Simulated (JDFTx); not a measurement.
**CaO: 7 runs along one coordinate**

System: CaO (Fm-3m, 2 atoms in the cell).
Method: Kohn-Sham DFT of a periodic cell, PBEsol, PseudoDojo-SR-PBEsol-0.4.1-standard, no spin polarisation (JDFTx 1.7.0 (patched build)).

The 7 runs differ only in the geometry, by an even scaling of the cell at fixed fractional positions. The structure derives from a Materials Project entry.

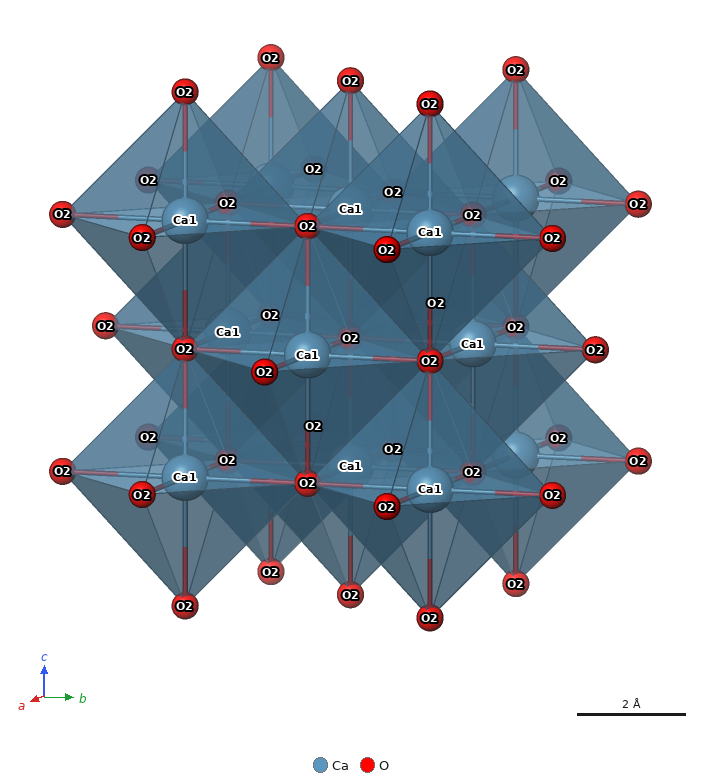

Figure 1. The structure of run 4 (polyhedral view of the cell 4 times as large as that of the calculation, set on its symmetry axes, seen slightly off an axis; polyhedra are completed across the faces of the cell; atoms are numbered from 1 in the order of the input). An atom can appear more than once, as a periodic image.

**Input of run 4**
```
lattice \
    0.0000000000     4.5420619907     4.5420619907 \
    4.5420619907     0.0000000000     4.5420619907 \
    4.5420619907     4.5420619907     0.0000000000
coords-type Lattice
ion Ca     0.0000000000     0.0000000000     0.0000000000 1
ion O      0.5000000000     0.5000000000     0.5000000000 1

ion-species pseudo/Ca.upf
ion-species pseudo/O.upf
elec-cutoff 42 336
elec-ex-corr gga-PBEsol
kpoint-folding 10 10 10
elec-smearing Fermi 0.0018374661
elec-n-bands 14
electronic-SCF nIterations 100 energyDiffThreshold 1e-09
electronic-minimize nIterations 30 energyDiffThreshold 1e-7
forces-output-coords Cartesian

dump-name run.$VAR
dump End Ecomponents EigStats BandEigs Kpoints Forces Stress
```

Command:
```bash
jdftx -c 1 -i CaO.in -o CaO.out
```

Run 3 differs from it as follows:
```diff
-    0.0000000000     4.5420619907     4.5420619907 \
-    4.5420619907     0.0000000000     4.5420619907 \
-    4.5420619907     4.5420619907     0.0000000000
+    0.0000000000     4.5115774348     4.5115774348 \
+    4.5115774348     0.0000000000     4.5115774348 \
+    4.5115774348     4.5115774348     0.0000000000
```

**Results, with one run withheld**

| run | volume per atom (Å³) | free energy per atom, from the lowest run given (meV) | pressure (GPa) | gap on the mesh (eV) |
| --- | --- | --- | --- | --- |
| 1 | 13.052 | 5.05 | 4.25 | 3.53 |
| 2 | 13.330 | 0.00 | 1.55 | 3.54 |
| 3 | 13.608 | ? | ? | ? |
| 4 | 13.886 | 2.72 | −3.02 | 3.56 |
| 5 | 14.163 | 9.62 | −4.96 | 3.57 |
| 6 | 14.441 | 19.69 | −6.69 | 3.57 |
| 7 | 14.719 | 32.61 | −8.25 | 3.58 |

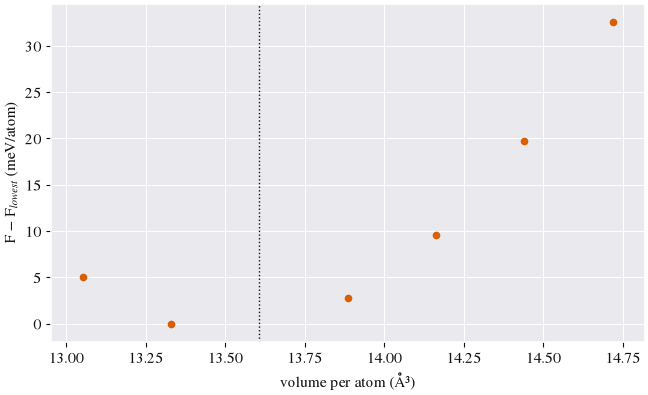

Figure 2. Free energy per atom of the runs given; the dotted line marks run 3.

Fit the runs given and predict run 3.

A cubic polynomial in V^(−2/3) (the Birch–Murnaghan form), fitted to the 6 runs given, misses them by at most 0.01 meV per atom. With x = V^(−2/3) − 0.17289 Å⁻², it reads F = 3.2058 − 2392.5 x + 3.4853e+05 x² + 4.3281e+05 x³ (meV per atom). At run 3 it gives −0.62 meV per atom, and the run itself gives −0.62. The slope of the fit gives a pressure −dF/dV of −0.83 GPa there, and the run prints −0.86 GPa. The fit has its minimum at 13.509 Å³ per atom, where V d²F/dV² gives 116 GPa: the bulk modulus at this level, since symmetry fixes the shape and the positions. The gap on the mesh goes, without turning, from 3.53 eV in run 1 to 3.58 eV in run 7; run 3 has 3.55 eV. These are gaps of this functional on this mesh, which can miss the band edges; they aren't the measured gap.

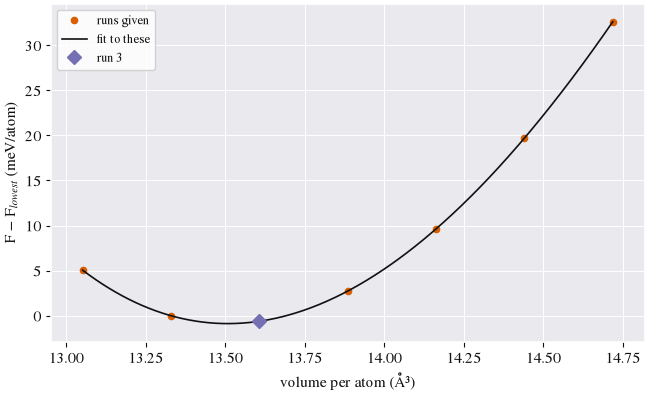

Figure 3. The fit and the withheld run.

**Some lines of the output (run 3)**
```
[...]
unit cell volume = 183.66
     Etot =      -52.9910351350289375
        F =      -52.9910351350289375
	HOMO-LUMO gap: +0.130570
	Optical gap  : +0.144257 at state 30 ( [ +0.000000 +0.500000 +0.500000 ] spin 0 )
```

Run times: 7 timed runs behind this (PBEsol equation of state; inputs of 2 atoms) took 99 s to 2 min of wall time each (median 1.8 min), on one thread of Arm Neoverse V1. The hosts were shared with other jobs.
